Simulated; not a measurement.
MgO

Input file:

```
crystal:
  lattice:
    - [0.0, 2.0017504345, 2.0544280775]
    - [2.0017504345, 0.0, 2.0544280775]
    - [2.0017504345, 2.0017504345, 0.0]
  atoms:
    - { symbol: Mg, position: [0.0, 0.0, 0.0] }
    - { symbol: O, position: [0.5, 0.5, 0.5] }
basis:
  ecutwfc: 420
kpoints:
  mp_grid: { grid: [10, 10, 10] }
hamiltonian:
  xc: pbesol
scf:
  occupations: { method: gaussian, width: 0.05 }
output:
  forces: true
  stress: true
  eigenvalues: true
  write_density: true
  write_potential: true
  elf: true
  volumetric_format: npy
```

Command:

```sh
dft run input.yaml --threads 2 --pin off --max-ram 5120MiB --backend cpu --events-out ev --progress --plain --runs-dir out
```

Below, planes, directions and counts refer to the conventional cell (a = 2.83 Å, b = 2.83 Å, c = 4.11 Å, α = 90.00°, β = 90.00°, γ = 90.00°).

Space group I4/mmm; changed on purpose from its base cell (strain -0.050 along x and y, -0.025 along z, atoms carried along); computed pressure about 27 GPa in this cell.

Computed with DFT PBEsol, scalar-relativistic, plane waves, PAW.

Core electrons are frozen (PAW), and the valence fields are smoothed inside the atomic spheres.

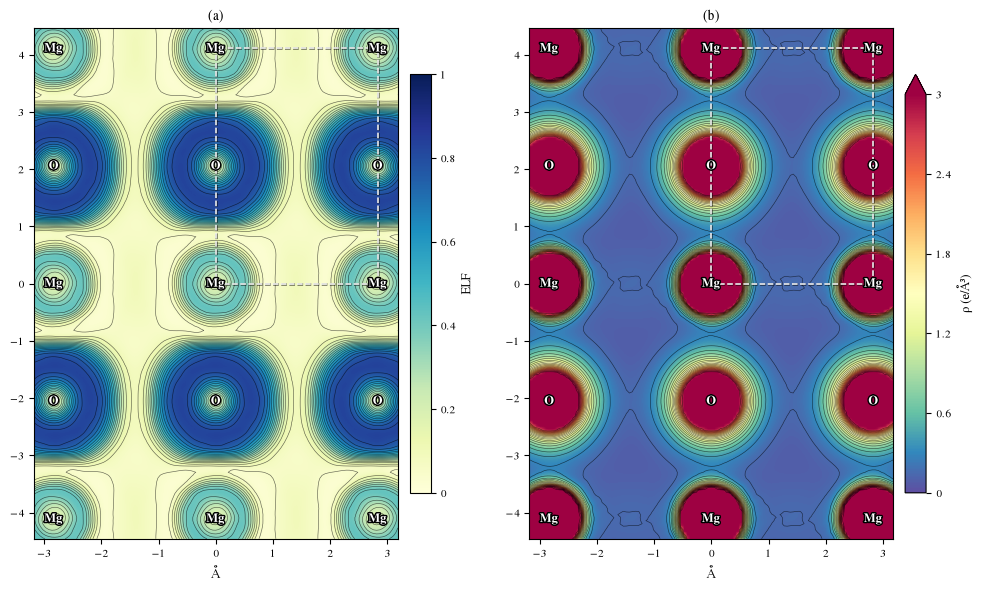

Figure 1. (a) ELF; (b) valence pseudo-density on the (100) plane of the conventional cell.

Q: Read the bonding off the picture.

A: The plane passes through Mg and O nuclei. Mg–O (2.05 Å): the density is about 0.37 e/Å³ at the midpoint; the ELF peaks at about 0.85 in the valence shell of O, 0.6 Å from its nucleus, and is about 0.30 at the midpoint; an ionic contact with no shared pair. Between the atoms the lowest density in this plane is 0.09 e/Å³.

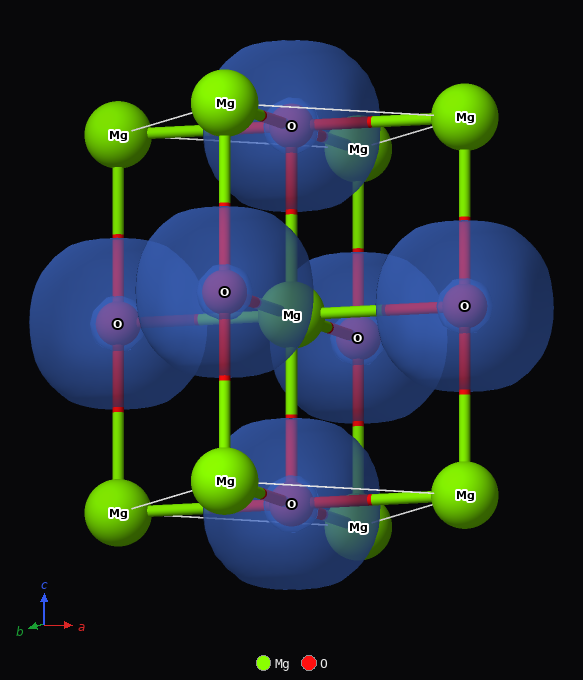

Figure 2. Isosurface of the ELF at 0.6 (blue), seen at an oblique angle. Core shells and regions of very low density are left out. Sticks mark near contacts.

Q: Describe the localisation domains.

A: The surface consists of two regions wrapped around O (the valence shell of each), counted in one cell of 4 atoms. Any copies at cell faces, edges or corners count once.


Mg–O (2.00 Å): the ELF peaks at about 0.85 in the valence shell of O, 0.6 Å from its nucleus, and is about 0.30 at the midpoint (an ionic contact with no shared pair).

Q: Does the calculation give a band gap?

A: It is gapped, with a Kohn–Sham gap of 5.9 eV at the computed k-points (the band edges may lie off the mesh, which would make the gap smaller).

Run time: the PBEsol single point behind this (2 atoms in its input) took 2.6 s of wall time on 2 threads of Intel Xeon at 2.5 GHz (Skylake/Cascade Lake), with a peak memory of 0.31 GiB. The host was shared, and the program was a development build.
